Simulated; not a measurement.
# Two runs on W

System: W (Imm2, 8 atoms in the cell).
Method of the first run: DFT r2SCAN, scalar-relativistic, plane waves, PAW, no spin polarisation.

The structure derives from an entry of the Crystallography Open Database. Text and figures count atoms from 1; the logs count them from 0 in places.

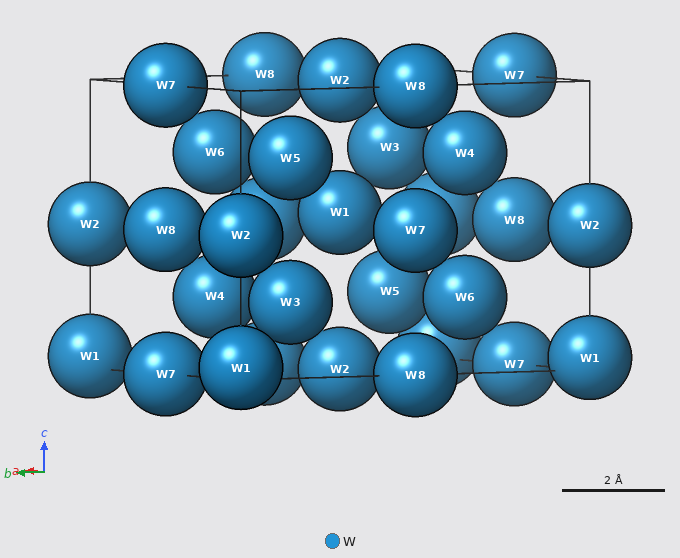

Fig. 1: The structure (spheres-only view of the cell 2 times as large as that of the calculation, set on its symmetry axes, seen at an oblique angle; atoms are numbered from 1 in the order of the input). An atom can appear more than once, as a periodic image.

**The input, the first run**
```yaml
crystal:
  lattice:
    - [-4.0171526494, 4.0171526494, 0.0]
    - [-4.0171526494, 0.0, 4.0171526494]
    - [0.0, 4.0171526494, 4.0171526494]
  atoms:
    - { symbol: W, position: [-0.0422452524, 0.0, 0.0] }
    - { symbol: W, position: [0.5, 0.0, 0.0] }
    - { symbol: W, position: [0.0, 0.5, 0.0] }
    - { symbol: W, position: [0.0, 0.0, 0.5] }
    - { symbol: W, position: [0.5, 0.5, 0.0] }
    - { symbol: W, position: [0.5, 0.0, 0.5] }
    - { symbol: W, position: [0.0, 0.5, 0.5] }
    - { symbol: W, position: [0.5, 0.5, 0.5] }
basis:
  ecutwfc: 500
kpoints:
  mp_grid: { grid: [14, 14, 14] }
hamiltonian:
  xc: r2scan
scf:
  occupations: { method: gaussian, width: 0.15 }
output:
  forces: true
  stress: true
  eigenvalues: true
```

Command:
```bash
dft run input.yaml --threads 1 --pin off --max-ram 2560MiB --backend cpu --events-out ev --progress --plain --runs-dir out
```

Hardware: 1 thread of Intel Xeon (Granite Rapids), 192 GiB of memory available, shared host.

**Output, shortened to warnings, some set-up lines, iterations and results (the first run)**
```
Basis set: ecut = 500 eV, 3287 PW (Γ), exchange–correlation on 180×180×180 points (64 copies of the dense FFT grid, shifted against one another)
Symmetry: 4 space group operations
k-points: 428 of 2744 (time reversal used)
Initial density: superposition of atomic densities (neutral atoms: chi_scale 0, normalization atom), corrected by the library's trained network
[...]
SCF iter   1: F=—  HF=-83173.565947 eV  |F-HF|=—  |Δ(HF+E_count)|=         —  Δρ=7.35e-3  dr2=4.44e-2  dr2_τ=3.63e-1  ethr=1.77e-3  ⟨swp⟩=4.6  Hψ=107837  notcnv=0
SCF iter   2: F=—  HF=-83173.671809 eV  |F-HF|=—  |Δ(HF+E_count)|=   1.06e-1  Δρ=4.48e-3  dr2=1.29e-2  dr2_τ=1.33e-3  ethr=3.97e-5  ⟨swp⟩=2.0  Hψ=43835  notcnv=0  defer=1
SCF iter   3: F=—  HF=-83173.674361 eV  |F-HF|=—  |Δ(HF+E_count)|=   2.55e-3  Δρ=9.76e-4  dr2=2.18e-3  dr2_τ=5.24e-4  ethr=1.15e-5  ⟨swp⟩=2.0  Hψ=38908  notcnv=0  defer=1
SCF iter   4: F=—  HF=-83173.674334 eV  |F-HF|=—  |Δ(HF+E_count)|=   2.68e-5  Δρ=3.08e-4  dr2=9.04e-5  dr2_τ=1.67e-5  ethr=1.95e-6  ⟨swp⟩=2.0  Hψ=37225  notcnv=0  defer=1
SCF iter   5: F=—  HF=-83173.674535 eV  |F-HF|=—  |Δ(HF+E_count)|=   2.01e-4  Δρ=9.47e-5  dr2=1.06e-5  dr2_τ=1.43e-6  ethr=8.07e-8  ⟨swp⟩=2.0  Hψ=38215  notcnv=0  defer=1
SCF iter   6: F=—  HF=-83173.674538 eV  |F-HF|=—  |Δ(HF+E_count)|=   2.84e-6  Δρ=2.02e-5  dr2=4.99e-7  dr2_τ=7.78e-8  ethr=9.49e-9  ⟨swp⟩=2.0  Hψ=38265  notcnv=0  defer=1
SCF iter   7: F=—  HF=-83173.674538 eV  |F-HF|=—  |Δ(HF+E_count)|=   7.14e-8  Δρ=9.78e-6  dr2=2.76e-7  dr2_τ=4.99e-8  ethr=8.93e-11  ⟨swp⟩=10.9  Hψ=128209  notcnv=0
SCF iter   8: F=-83173.674538 eV  HF=-83173.674538 eV  |F-HF|=1.16e-10  |Δ(HF+E_count)|=   3.09e-8  Δρ=2.12e-6  dr2=4.71e-9  dr2_τ=4.01e-10  ethr=8.93e-11  ⟨swp⟩=3.0  …
SCF 1 converged in 8 iterations: F = -83173.674538 eV  dr2 = 4.71e-9
SCF converged after 8 iterations
Free energy (F): -83173.674538 eV
Harris-Foulkes:  -83173.674538 eV  (|F-HF|=1.16e-10)
Internal energy: -83173.574785 eV  (E = F + TS)
E sigma→0 (E₀):  -83173.624661 eV
Entropy (-TS):   -0.099753 eV (-12.469 meV/atom)
Fermi energy:    21.467947 eV
--- Per-component energies (eV) ---
  E_band       = -817.267140
  E_kinetic    = 3604.293504
  E_local      = -4968.044098  (includes V_loc(G=0)·N_el)
  E_nonlocal   = 12.546041
  E_hartree    = 1784.281258
  E_xc         = -1989.942287
  E_vxc        = -2076.620655  (∫ρ·V_xc dr)
  E_paw        = -68745.661051  (= ΣΔE_a)
  E_vpaw       = -1065.712142  (= ΣTr[D̂ρ^β])
  E_aug_tail   = -0.000385  (compensation charges beyond the density's cutoff)
  E_vtau       = 107.707210  (kinetic-family band-sum trace: ∫τ·v_τ [+ j·A + Jᵃ·Aᵃ] dr)
  E_ewald      = -12866.344176
  E_core_change = -4.703590  (= ΣΔE_core)
  E_smearing   = -0.099753  (= −TS)
  E_closure    = 0.000000  (closes the sum)
  Σ components = -83173.674538   (vs F -83173.674538, Δ=0.00e0)
--- Forces (eV/Å), atoms counted from 1 ---
  atom   1  W     -1.51195245     1.51195245     0.00000000
  atom   2  W      1.58073775    -1.58073775     0.00000000
  atom   3  W      0.55728324     0.43727630    -0.96315182
  atom   4  W     -0.43727630    -0.55728324    -0.96315182
  atom   5  W     -0.43727630    -0.55728324     0.96315182
  atom   6  W      0.55728324     0.43727630     0.96315182
  atom   7  W     -0.34468172     0.34468172     0.00000000
  atom   8  W      0.03587678    -0.03587678     0.00000000
  max |Σ_I F_I| component: 5.77e-6 eV/Å
--- Stress (GPa, compression-positive) ---
        0.624602       3.185177       0.000000
        3.185177       0.624602       0.000000
        0.000000       0.000000       3.743155
  P = ⅓ Tr σ = 1.6641 GPa (16.641 kbar)
```

The second run used a changed input.

**The two runs side by side**

| quantity | the first run | the second run |
| --- | --- | --- |
| outcome | converged | converged |
| free energy per atom (eV) | −10396.7093 | −10396.6926 |
| energy per atom, smearing taken to zero (eV) | −10396.7031 | −10396.6869 |
| gap on the mesh (eV) | 0.00 | 0.00 |
| pressure (GPa) | 1.66 | 2.57 |
| largest force (eV/Å) | 2.236 | 2.688 |
| SCF iterations | 8 | 8 |
| irreducible k-points | 428 | 428 |
| plane waves at Γ | 3287 | 3287 |
| wall time (shared host) | 4.6 min | 4 min |

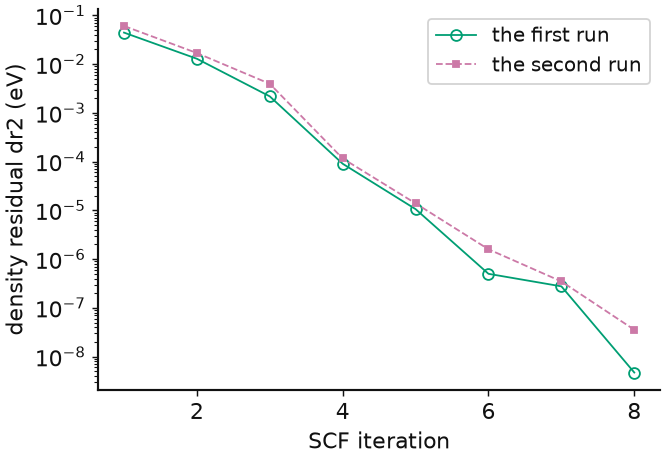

Fig. 2: Convergence of the two runs: density residual dr2 against the SCF iteration. The first run takes 8 iterations in all, and the second run takes 8.

What was changed in the input?

The change (lines with − go, lines with + come):
```diff
-    - { symbol: W, position: [-0.0422452524, 0.0, 0.0] }
+    - { symbol: W, position: [0.0528065655, 0.0, 0.0] }
```

With the same functional and potentials, the second run lies 16.7 meV per atom higher. The pressure goes from 1.66 to 2.57 GPa. The largest force goes from 2.236 to 2.688 eV/Å. The number of SCF iterations is the same.

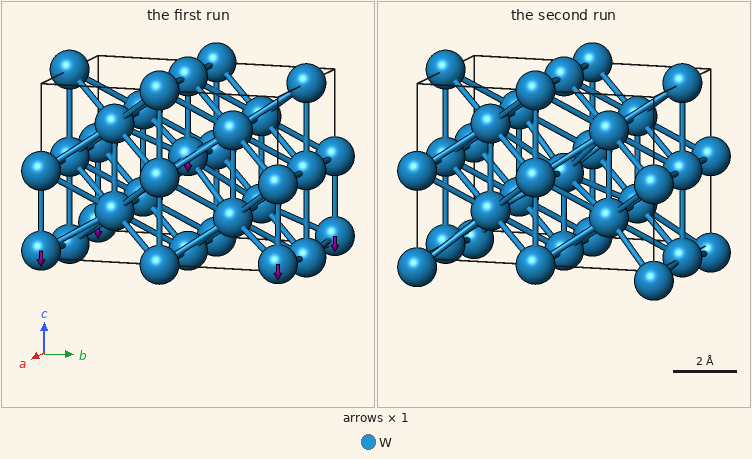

Fig. 3: The two input geometries at one scale (ball-and-stick view of the cell 2 times as large as that of the calculation, set on its symmetry axes, seen slightly off an axis). The pink arrows on the first give the shifts of the atoms relative to the cell, at true length. The atom that moves furthest is a W atom (0.54 Å). The cell stays as it was. Among the contacts that change: W–W 3.081 → 2.541 Å, W–W 2.601 → 3.141 Å, W–W 2.728 → 3.002 Å, W–W 2.968 → 2.703 Å.

**Output, shortened to warnings, some set-up lines, iterations and results (the second run)**
```
Basis set: ecut = 500 eV, 3287 PW (Γ), exchange–correlation on 180×180×180 points (64 copies of the dense FFT grid, shifted against one another)
Symmetry: 4 space group operations
k-points: 428 of 2744 (time reversal used)
Initial density: superposition of atomic densities (neutral atoms: chi_scale 0, normalization atom), corrected by the library's trained network
[...]
SCF iter   1: F=—  HF=-83173.427623 eV  |F-HF|=—  |Δ(HF+E_count)|=         —  Δρ=8.16e-3  dr2=6.07e-2  dr2_τ=3.69e-1  ethr=1.77e-3  ⟨swp⟩=4.6  Hψ=108224  notcnv=0
SCF iter   2: F=—  HF=-83173.537260 eV  |F-HF|=—  |Δ(HF+E_count)|=   1.10e-1  Δρ=5.00e-3  dr2=1.69e-2  dr2_τ=1.68e-3  ethr=5.42e-5  ⟨swp⟩=2.0  Hψ=43632  notcnv=0  defer=2
SCF iter   3: F=—  HF=-83173.540452 eV  |F-HF|=—  |Δ(HF+E_count)|=   3.19e-3  Δρ=1.29e-3  dr2=3.95e-3  dr2_τ=8.85e-4  ethr=1.50e-5  ⟨swp⟩=2.0  Hψ=38261  notcnv=0  defer=2
SCF iter   4: F=—  HF=-83173.540372 eV  |F-HF|=—  |Δ(HF+E_count)|=   8.00e-5  Δρ=3.51e-4  dr2=1.16e-4  dr2_τ=1.51e-5  ethr=3.53e-6  ⟨swp⟩=2.0  Hψ=37131  notcnv=0  defer=2
SCF iter   5: F=—  HF=-83173.540406 eV  |F-HF|=—  |Δ(HF+E_count)|=   3.45e-5  Δρ=9.79e-5  dr2=1.39e-5  dr2_τ=2.02e-6  ethr=1.04e-7  ⟨swp⟩=2.0  Hψ=38272  notcnv=0  defer=2
SCF iter   6: F=—  HF=-83173.540580 eV  |F-HF|=—  |Δ(HF+E_count)|=   1.74e-4  Δρ=2.60e-5  dr2=1.59e-6  dr2_τ=2.75e-7  ethr=1.24e-8  ⟨swp⟩=2.0  Hψ=38334  notcnv=0  defer=2
SCF iter   7: F=—  HF=-83173.540580 eV  |F-HF|=—  |Δ(HF+E_count)|=   4.73e-8  Δρ=1.22e-5  dr2=3.48e-7  dr2_τ=6.76e-8  ethr=1.42e-9  ⟨swp⟩=2.0  Hψ=38426  notcnv=0  defer=2
SCF iter   8: F=-83173.540580 eV  HF=-83173.540580 eV  |F-HF|=2.37e-8  |Δ(HF+E_count)|=   2.01e-8  Δρ=4.17e-6  dr2=3.55e-8  dr2_τ=8.25e-10  ethr=8.93e-11  ⟨swp⟩=9.8  …
SCF 1 converged in 8 iterations: F = -83173.540580 eV  dr2 = 3.55e-8
SCF converged after 8 iterations
Free energy (F): -83173.540580 eV
Harris-Foulkes:  -83173.540580 eV  (|F-HF|=2.37e-8)
Internal energy: -83173.449223 eV  (E = F + TS)
E sigma→0 (E₀):  -83173.494902 eV
Entropy (-TS):   -0.091357 eV (-11.420 meV/atom)
Fermi energy:    21.479638 eV
--- Per-component energies (eV) ---
  E_band       = -817.206766
  E_kinetic    = 3605.443909
  E_local      = -4989.838141  (includes V_loc(G=0)·N_el)
  E_nonlocal   = 13.021150
  E_hartree    = 1794.696443
  E_xc         = -1990.219426
  E_vxc        = -2077.028713  (∫ρ·V_xc dr)
  E_paw        = -68745.872504  (= ΣΔE_a)
  E_vpaw       = -1065.942507  (= ΣTr[D̂ρ^β])
  E_aug_tail   = -0.000386  (compensation charges beyond the density's cutoff)
  E_vtau       = 107.743317  (kinetic-family band-sum trace: ∫τ·v_τ [+ j·A + Jᵃ·Aᵃ] dr)
  E_ewald      = -12855.976678
  E_core_change = -4.703590  (= ΣΔE_core)
  E_smearing   = -0.091357  (= −TS)
  E_closure    = 0.000000  (closes the sum)
  Σ components = -83173.540580   (vs F -83173.540580, Δ=0.00e0)
--- Forces (eV/Å), atoms counted from 1 ---
  atom   1  W      1.63503253    -1.63503253     0.00000000
  atom   2  W     -1.90091991     1.90091991     0.00000000
  atom   3  W     -0.62944326    -0.57232399     1.13305298
  atom   4  W      0.57232399     0.62944326     1.13305298
  atom   5  W      0.57232399     0.62944326    -1.13305298
  atom   6  W     -0.62944326    -0.57232399    -1.13305298
  atom   7  W      0.40488979    -0.40488979     0.00000000
  atom   8  W     -0.02472650     0.02472650     0.00000000
  max |Σ_I F_I| component: 3.74e-5 eV/Å
--- Stress (GPa, compression-positive) ---
        1.194461       4.280951       0.000000
        4.280951       1.194461       0.000000
        0.000000       0.000000       5.335959
  P = ⅓ Tr σ = 2.5750 GPa (25.750 kbar)
```

For both runs: Spin–orbit coupling is left out, which matters for W.
